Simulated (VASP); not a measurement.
## Optical-spectrum calculation, with input and output: MoSi₂ (part 2 of 4)

Continued. System: MoSi₂ (I4/mmm, 3 atoms in the cell). Method: Kohn-Sham DFT of a periodic cell, BLYP with D3, VASP PAW PBE potentials, recommended, release 54, no spin polarisation (VASP 6.6.1); cutoff 800 eV, 12×12×12 k-mesh, fermi-dirac of 0.1 eV. The structure derives from an entry of the Crystallography Open Database.

Geometry of the input (Å; fractional positions):
```
-1.6000  1.6000  3.9305
1.6000  -1.6000  3.9305
1.6000  1.6000  -3.9305
Mo 0.0000  0.0000  0.0000
Si 0.6670  0.6670  0.0000
Si 0.3330  0.3330  0.0000
```

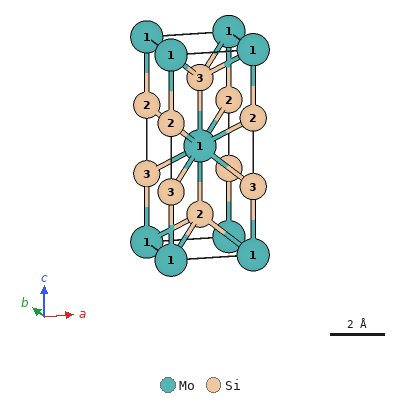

Figure 1. The structure (ball-and-stick view of the cell 2 times as large as that of the calculation, set on its symmetry axes, seen slightly off an axis; atoms are numbered from 1 in the order of the input).

## Parts of OUTCAR, continued
```
 -----------------------------------------------------------------------------
  energy-cutoff  :      800.00
  volume of cell :       40.25
      direct lattice vectors                 reciprocal lattice vectors
    -1.600000000  1.600000000  3.930500000     0.000000000  0.312500000  0.127210279
     1.600000000 -1.600000000  3.930500000     0.312500000  0.000000000  0.127210279
     1.600000000  1.600000000 -3.930500000     0.312500000  0.312500000  0.000000000

 POSITION                                       TOTAL-FORCE (eV/Angst)
 -----------------------------------------------------------------------------------
      0.00000      0.00000      0.00000         0.000000      0.000000      0.000000
      0.00000      0.00000      5.24329         0.000000      0.000000     -0.275464
      0.00000      0.00000      2.61771        -0.000000     -0.000000      0.275464
 -----------------------------------------------------------------------------------
    total drift:                                0.000000     -0.000000     -0.000000

  FREE ENERGIE OF THE ION-ELECTRON SYSTEM (eV)
  ---------------------------------------------------
  free  energy   TOTEN  =       -21.3080467339 eV

  energy  without entropy=      -21.2970874789  energy(sigma->0) =      -21.30256711

 electrical conductivity sigma (Mega S m-1) (frequency dependency in vasprun.xml)
  --------------------------------------------------------------------------------------
       0.011       0.000       0.000
       0.000       0.011       0.000
       0.000       0.000       0.017

  frequency dependent IMAGINARY DIELECTRIC FUNCTION (independent particle, no local field effects) density-density
     E(ev)      X         Y         Z        XY        YZ        ZX
  --------------------------------------------------------------------------------------------------------------
     0.00000     0.00000     0.00000     0.00000     0.00000     0.00000     0.00000
     1.10751     5.64446     5.64446     6.27117     0.00000    -0.00000     0.00000
     2.21503    11.35001    11.35001    32.72779     0.00000    -0.00000    -0.00000
     3.32254    21.43658    21.43658    28.06378     0.00000     0.00000    -0.00000
     4.43006    25.19757    25.19757    17.28775     0.00000    -0.00000    -0.00000
     5.53757    24.22120    24.22120    19.57127     0.00000    -0.00000    -0.00000
     6.64509    13.80464    13.80464    18.62414     0.00000     0.00000     0.00000
     7.75260     6.50558     6.50558     7.64822     0.00000    -0.00000     0.00000
     8.86012     4.31950     4.31950     3.52920     0.00000    -0.00000     0.00000
     9.96763     2.30382     2.30382     2.11199     0.00000    -0.00000     0.00000
    11.07515     1.59565     1.59565     1.08246     0.00000    -0.00000    -0.00000
    12.18266     1.30853     1.30853     0.77748     0.00000     0.00000     0.00000
    13.29018     0.92470     0.92470     0.62967     0.00000    -0.00000     0.00000
    14.39769     0.77992     0.77992     0.48037     0.00000    -0.00000    -0.00000
    15.50521     0.46538     0.46538     0.43643     0.00000    -0.00000    -0.00000
    16.61272     0.31105     0.31105     0.28199     0.00000    -0.00000     0.00000
    17.72024     0.22168     0.22168     0.20279     0.00000     0.00000    -0.00000
    18.82775     0.21736     0.21736     0.20069     0.00000    -0.00000    -0.00000
    19.93527     0.19961     0.19961     0.20534     0.00000    -0.00000     0.00000
    21.04278     0.20815     0.20815     0.16317     0.00000    -0.00000     0.00000
    22.15029     0.20725     0.20725     0.17569     0.00000    -0.00000     0.00000
    23.25781     0.17458     0.17458     0.20863     0.00000    -0.00000     0.00000
    24.36532     0.15381     0.15381     0.18134     0.00000    -0.00000    -0.00000
    25.47284     0.15194     0.15194     0.19204     0.00000     0.00000     0.00000
    26.58035     0.15728     0.15728     0.23021     0.00000    -0.00000    -0.00000
    27.68787     0.14884     0.14884     0.17800     0.00000    -0.00000    -0.00000
    28.79538     0.14407     0.14407     0.16146     0.00000    -0.00000    -0.00000
    29.90290     0.12322     0.12322     0.12661     0.00000     0.00000     0.00000
    31.01041     0.10986     0.10986     0.09856     0.00000     0.00000    -0.00000
    32.11793     0.06713     0.06713     0.05761     0.00000     0.00000     0.00000
    33.22544     0.03579     0.03579     0.02924    -0.00000    -0.00000     0.00000
    34.33296     0.05760     0.05760     0.04113    -0.00000    -0.00000    -0.00000
    35.44047     0.33441     0.33441     0.30799    -0.00000     0.00000     0.00000
    36.54799     0.90716     0.90716     0.70027     0.00000    -0.00000    -0.00000
    37.65550     0.56359     0.56359     0.43925     0.00000     0.00000    -0.00000
    38.76302     0.51957     0.51957     0.68461    -0.00000     0.00000    -0.00000
    39.87053     0.28503     0.28503     0.36465     0.00000     0.00000    -0.00000
    40.97805     0.24675     0.24675     0.20136     0.00000     0.00000    -0.00000
    42.08556     0.16278     0.16278     0.15751     0.00000    -0.00000    -0.00000
    43.19307     0.11473     0.11473     0.14148     0.00000    -0.00000    -0.00000
    44.30059     0.09028     0.09028     0.10000     0.00000     0.00000     0.00000
    45.40810     0.08008     0.08008     0.07697     0.00000    -0.00000     0.00000
    46.51562     0.06642     0.06642     0.05813     0.00000    -0.00000     0.00000
    47.62313     0.06257     0.06257     0.04853     0.00000    -0.00000    -0.00000
    48.73065     0.05367     0.05367     0.06007     0.00000    -0.00000     0.00000
    49.83816     0.02635     0.02635     0.05393     0.00000     0.00000     0.00000
    50.94568     0.02243     0.02243     0.04041     0.00000    -0.00000    -0.00000
    52.05319     0.02723     0.02723     0.03593     0.00000    -0.00000    -0.00000
    53.16071     0.02221     0.02221     0.02911     0.00000     0.00000    -0.00000
    54.26822     0.03868     0.03868     0.03560     0.00000     0.00000    -0.00000
    55.37574     0.03112     0.03112     0.02810     0.00000    -0.00000     0.00000
    56.48325     0.02722     0.02722     0.02022     0.00000     0.00000    -0.00000
    57.59077     0.02827     0.02827     0.01920     0.00000     0.00000     0.00000
    58.69828     0.02148     0.02148     0.01685     0.00000     0.00000     0.00000
    59.80580     0.02632     0.02632     0.02009     0.00000    -0.00000     0.00000
    60.91331     0.01559     0.01559     0.01320     0.00000    -0.00000    -0.00000
    62.02083     0.01132     0.01132     0.01084     0.00000    -0.00000    -0.00000
    63.12834     0.00781     0.00781     0.00982     0.00000    -0.00000     0.00000
    64.23586     0.00392     0.00392     0.00434     0.00000     0.00000    -0.00000
    65.34337     0.00157     0.00157     0.00146    -0.00000     0.00000    -0.00000
    66.45088     0.00132     0.00132     0.00144    -0.00000    -0.00000     0.00000
    67.55840     0.00130     0.00130     0.00143     0.00000    -0.00000     0.00000
    68.66591     0.00115     0.00115     0.00110     0.00000    -0.00000     0.00000
    69.77343     0.00119     0.00119     0.00108     0.00000     0.00000     0.00000
    70.88094     0.00143     0.00143     0.00135     0.00000    -0.00000     0.00000
    71.98846     0.00149     0.00149     0.00145     0.00000     0.00000     0.00000
    73.09597     0.00134     0.00134     0.00114     0.00000     0.00000     0.00000
    74.20349     0.00122     0.00122     0.00103     0.00000     0.00000     0.00000
    75.31100     0.00122     0.00122     0.00105     0.00000     0.00000     0.00000
    76.41852     0.00103     0.00103     0.00100     0.00000    -0.00000     0.00000
    77.52603     0.00145     0.00145     0.00106     0.00000     0.00000     0.00000
    78.63355     0.00148     0.00148     0.00097     0.00000     0.00000     0.00000
    79.74106     0.00132     0.00132     0.00097     0.00000    -0.00000    -0.00000
    80.84858     0.00105     0.00105     0.00130     0.00000     0.00000     0.00000
    81.95609     0.00092     0.00092     0.00128     0.00000    -0.00000     0.00000
    83.06361     0.00104     0.00104     0.00130     0.00000     0.00000     0.00000
    84.17112     0.00119     0.00119     0.00185     0.00000    -0.00000     0.00000
    85.27864     0.00139     0.00139     0.00166     0.00000    -0.00000    -0.00000
    86.38615     0.00157     0.00157     0.00171    -0.00000    -0.00000     0.00000
    87.49366     0.00241     0.00241     0.00196    -0.00000    -0.00000    -0.00000
    88.60118     0.00183     0.00183     0.00147     0.00000     0.00000     0.00000
    89.70869     0.00117     0.00117     0.00085     0.00000    -0.00000     0.00000
    90.81621     0.00029     0.00029     0.00025     0.00000     0.00000    -0.00000
    91.92372     0.00020     0.00020     0.00020     0.00000    -0.00000     0.00000
    93.03124     0.00018     0.00018     0.00018     0.00000    -0.00000     0.00000
    94.13875     0.00017     0.00017     0.00017     0.00000    -0.00000     0.00000
    95.24627     0.00016     0.00016     0.00016     0.00000    -0.00000     0.00000
    96.35378     0.00016     0.00016     0.00015     0.00000    -0.00000     0.00000
    97.46130     0.00015     0.00015     0.00015     0.00000    -0.00000     0.00000
    98.56881     0.00014     0.00014     0.00014     0.00000    -0.00000     0.00000
    99.67633     0.00014     0.00014     0.00014     0.00000    -0.00000     0.00000
   100.78384     0.00013     0.00013     0.00013     0.00000    -0.00000     0.00000
   101.89136     0.00013     0.00013     0.00013     0.00000    -0.00000     0.00000
   102.99887     0.00012     0.00012     0.00012     0.00000    -0.00000     0.00000
   104.10639     0.00012     0.00012     0.00012     0.00000    -0.00000     0.00000
   105.21390     0.00011     0.00011     0.00011     0.00000     0.00000     0.00000
   106.32142     0.00011     0.00011     0.00011     0.00000     0.00000     0.00000
   107.42893     0.00011     0.00011     0.00011     0.00000     0.00000     0.00000
   108.53644     0.00010     0.00010     0.00010     0.00000     0.00000     0.00000
   109.64396     0.00010     0.00010     0.00010     0.00000     0.00000     0.00000

  frequency dependent      REAL DIELECTRIC FUNCTION (independent particle, no local field effects) density-density
     E(ev)        X           Y           Z          XY          YZ          ZX
  --------------------------------------------------------------------------------------------------------------
     0.00000    25.49343    25.49343    29.94992     0.00000    -0.00000     0.00000
     1.10751    23.42963    23.42963    34.50468     0.00000    -0.00000    -0.00000
     2.21503    26.87345    26.87345    39.41448     0.00000    -0.00000    -0.00000
     3.32254    24.27045    24.27045     0.31553     0.00000    -0.00000     0.00000
     4.43006     3.04759     3.04759    -0.71203     0.00000    -0.00000     0.00000
     5.53757    -1.28947    -1.28947     2.79909     0.00000    -0.00000     0.00000
     6.64509    -9.95300    -9.95300    -7.85049     0.00000     0.00000    -0.00000
     7.75260    -8.39993    -8.39993   -10.49865     0.00000     0.00000    -0.00000
     8.86012    -6.08193    -6.08193    -7.19249     0.00000     0.00000    -0.00000
     9.96763    -4.98574    -4.98574    -5.29669     0.00000     0.00000    -0.00000
    11.07515    -3.39780    -3.39780    -3.83403     0.00000     0.00000    -0.00000
    12.18266    -2.76555    -2.76555    -2.73855     0.00000     0.00000    -0.00000
    13.29018    -2.07152    -2.07152    -1.96565     0.00000     0.00000    -0.00000
    14.39769    -1.63588    -1.63588    -1.51496     0.00000     0.00000    -0.00000
    15.50521    -1.27093    -1.27093    -1.12527     0.00000     0.00000    -0.00000
    16.61272    -0.89706    -0.89706    -0.87289     0.00000     0.00000    -0.00000
    17.72024    -0.60025    -0.60025    -0.55266     0.00000     0.00000    -0.00000
    18.82775    -0.32794    -0.32794    -0.29234     0.00000     0.00000    -0.00000
    19.93527    -0.16250    -0.16250    -0.15014     0.00000     0.00000    -0.00000
    21.04278     0.00657     0.00657    -0.01410     0.00000     0.00000    -0.00000
    22.15029     0.09508     0.09508     0.13957    -0.00000     0.00000    -0.00000
    23.25781     0.17038     0.17038     0.23271     0.00000     0.00000    -0.00000
    24.36532     0.26807     0.26807     0.30243     0.00000     0.00000    -0.00000
    25.47284     0.35622     0.35622     0.36758     0.00000     0.00000    -0.00000
    26.58035     0.42717     0.42717     0.40568    -0.00000     0.00000    -0.00000
    27.68787     0.46796     0.46796     0.43539     0.00000     0.00000    -0.00000
    28.79538     0.50865     0.50865     0.47646    -0.00000     0.00000    -0.00000
    29.90290     0.55760     0.55760     0.52312     0.00000     0.00000    -0.00000
    31.01041     0.60761     0.60761     0.55700    -0.00000     0.00000    -0.00000
    32.11793     0.66848     0.66848     0.63191     0.00000     0.00000    -0.00000
    33.22544     0.79111     0.79111     0.74324    -0.00000     0.00000    -0.00000
    34.33296     0.99140     0.99140     0.91823     0.00000     0.00000    -0.00000
    35.44047     1.19619     1.19619     1.05383     0.00000     0.00000    -0.00000
    36.54799     1.19558     1.19558     1.09391     0.00000     0.00000    -0.00000
    37.65550     0.32791     0.32791     0.53417    -0.00000     0.00000     0.00000
    38.76302     0.32412     0.32412     0.67098     0.00000    -0.00000    -0.00000
    39.87053     0.39531     0.39531     0.27171     0.00000    -0.00000    -0.00000
    40.97805     0.43842     0.43842     0.41728    -0.00000    -0.00000     0.00000
    42.08556     0.45500     0.45500     0.48964    -0.00000    -0.00000     0.00000
    43.19307     0.53518     0.53518     0.55044     0.00000     0.00000    -0.00000
    44.30059     0.56448     0.56448     0.55031     0.00000     0.00000     0.00000
    45.40810     0.59868     0.59868     0.59484    -0.00000     0.00000     0.00000
    46.51562     0.61609     0.61609     0.61203    -0.00000     0.00000     0.00000
    47.62313     0.66017     0.66017     0.66255    -0.00000     0.00000     0.00000
    48.73065     0.65298     0.65298     0.68054    -0.00000     0.00000    -0.00000
    49.83816     0.68177     0.68177     0.69854    -0.00000     0.00000     0.00000
    50.94568     0.71246     0.71246     0.70495    -0.00000     0.00000    -0.00000
    52.05319     0.72797     0.72797     0.72304    -0.00000     0.00000    -0.00000
    53.16071     0.74591     0.74591     0.73410    -0.00000     0.00000    -0.00000
    54.26822     0.75963     0.75963     0.75536    -0.00000     0.00000     0.00000
    55.37574     0.76123     0.76123     0.75240    -0.00000     0.00000     0.00000
    56.48325     0.77677     0.77677     0.76823    -0.00000     0.00000    -0.00000
    57.59077     0.77830     0.77830     0.77629    -0.00000     0.00000    -0.00000
    58.69828     0.79413     0.79413     0.79232    -0.00000     0.00000    -0.00000
    59.80580     0.79258     0.79258     0.79847    -0.00000     0.00000    -0.00000
    60.91331     0.79624     0.79624     0.80229    -0.00000     0.00000    -0.00000
    62.02083     0.80595     0.80595     0.80871    -0.00000     0.00000    -0.00000
    63.12834     0.81437     0.81437     0.81563    -0.00000     0.00000    -0.00000
    64.23586     0.82332     0.82332     0.82363    -0.00000     0.00000    -0.00000
    65.34337     0.83295     0.83295     0.83357     0.00000     0.00000    -0.00000
    66.45088     0.84115     0.84115     0.84186    -0.00000     0.00000    -0.00000
    67.55840     0.84819     0.84819     0.84860    -0.00000     0.00000    -0.00000
    68.66591     0.85450     0.85450     0.85493    -0.00000     0.00000    -0.00000
    69.77343     0.86029     0.86029     0.86058    -0.00000     0.00000    -0.00000
    70.88094     0.86562     0.86562     0.86601    -0.00000     0.00000    -0.00000
    71.98846     0.87025     0.87025     0.87043    -0.00000     0.00000    -0.00000
    73.09597     0.87485     0.87485     0.87512    -0.00000     0.00000    -0.00000
    74.20349     0.87919     0.87919     0.87957    -0.00000     0.00000    -0.00000
    75.31100     0.88317     0.88317     0.88353     0.00000     0.00000    -0.00000
    76.41852     0.88719     0.88719     0.88729     0.00000     0.00000    -0.00000
    77.52603     0.89085     0.89085     0.89083     0.00000     0.00000    -0.00000
    78.63355     0.89385     0.89385     0.89432     0.00000     0.00000    -0.00000
    79.74106     0.89694     0.89694     0.89770     0.00000     0.00000    -0.00000
    80.84858     0.90019     0.90019     0.90086     0.00000     0.00000    -0.00000
    81.95609     0.90326     0.90326     0.90392     0.00000     0.00000    -0.00000
    83.06361     0.90612     0.90612     0.90692     0.00000     0.00000    -0.00000
    84.17112     0.90901     0.90901     0.90917     0.00000     0.00000    -0.00000
    85.27864     0.91116     0.91116     0.91145     0.00000     0.00000    -0.00000
    86.38615     0.91410     0.91410     0.91340     0.00000     0.00000    -0.00000
    87.49366     0.91590     0.91590     0.91525     0.00000     0.00000    -0.00000
    88.60118     0.91744     0.91744     0.91698    -0.00000     0.00000    -0.00000
    89.70869     0.91866     0.91866     0.91888    -0.00000     0.00000    -0.00000
    90.81621     0.92124     0.92124     0.92150     0.00000     0.00000    -0.00000
    91.92372     0.92363     0.92363     0.92377     0.00000     0.00000    -0.00000
    93.03124     0.92572     0.92572     0.92583     0.00000     0.00000    -0.00000
    94.13875     0.92768     0.92768     0.92777     0.00000     0.00000    -0.00000
    95.24627     0.92952     0.92952     0.92960     0.00000     0.00000    -0.00000
    96.35378     0.93129     0.93129     0.93135     0.00000     0.00000    -0.00000
    97.46130     0.93297     0.93297     0.93303     0.00000     0.00000    -0.00000
    98.56881     0.93458     0.93458     0.93464     0.00000     0.00000    -0.00000
    99.67633     0.93614     0.93614     0.93619     0.00000     0.00000    -0.00000
   100.78384     0.93763     0.93763     0.93768     0.00000     0.00000    -0.00000
   101.89136     0.93907     0.93907     0.93911     0.00000     0.00000    -0.00000
   102.99887     0.94045     0.94045     0.94049     0.00000     0.00000    -0.00000
   104.10639     0.94179     0.94179     0.94182     0.00000     0.00000    -0.00000
   105.21390     0.94308     0.94308     0.94311     0.00000     0.00000    -0.00000
   106.32142     0.94432     0.94432     0.94435     0.00000     0.00000    -0.00000
   107.42893     0.94552     0.94552     0.94555     0.00000     0.00000    -0.00000
   108.53644     0.94669     0.94669     0.94671     0.00000     0.00000    -0.00000
   109.64396     0.94781     0.94781     0.94784     0.00000     0.00000    -0.00000
```

The command was `mpirun -np 1 vasp_std > vasp.out`.
